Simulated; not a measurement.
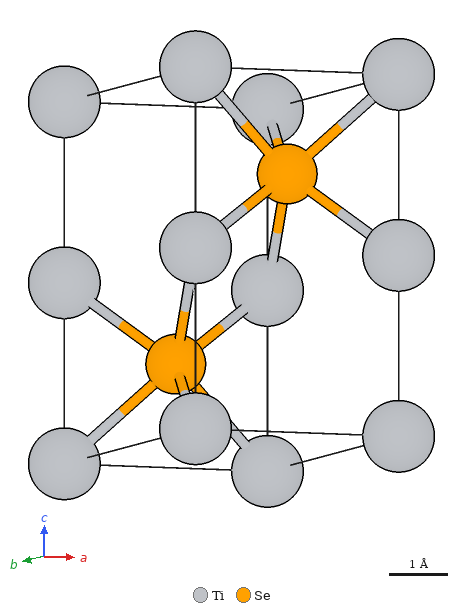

This is solid TiSe (set up in P6_3/mmc). A ball-and-stick model of the cell of the calculation, seen from a free direction.

These are results of DFT r2SCAN, scalar-relativistic, plane waves, PAW, not measurements. Set-up: plane-wave cutoff 500 eV; k-point mesh 18 × 18 × 8; occupations gaussian; smearing width 0.1 eV; collinear spin.

The variant: Equal strain along all axes, −3.0 %, is applied. Symmetry leaves the atoms no freedom, so this is a single point.

Q: Predict the response.

A: Energy change: +42.5 meV per atom. Pressure: 0.0 GPa before, 9.3 GPa after. The principal stresses (compression positive) are 14.5 GPa along c and 6.6 GPa across it. All forces vanish by symmetry. The absolute magnetisation per cell goes from 2.14 to 0.96 μB (net moment 2.00 and 0.89 μB). Near-neighbour distances before and after: Se–Ti 2.625 → 2.546 Å. The space group stays P6_3/mmc (No. 194).

The changed structure in the same view:

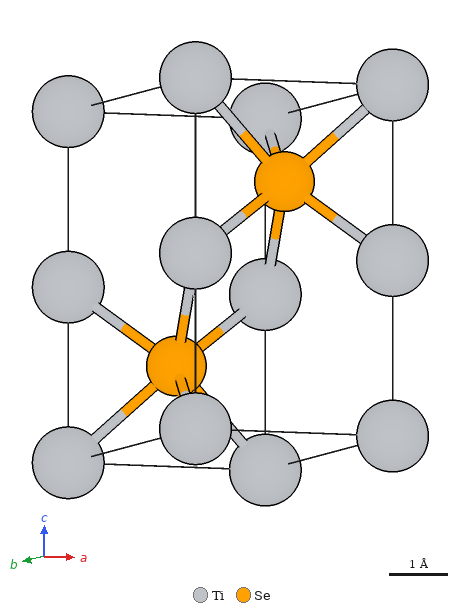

Run times: of two of the runs behind this (r2SCAN single point; inputs of 4 atoms), the shorter took 3.1 min of wall time and the longer 3.2 min, on one thread of Arm Neoverse V2. The hosts were shared, so the times are rough. The program was a development build.
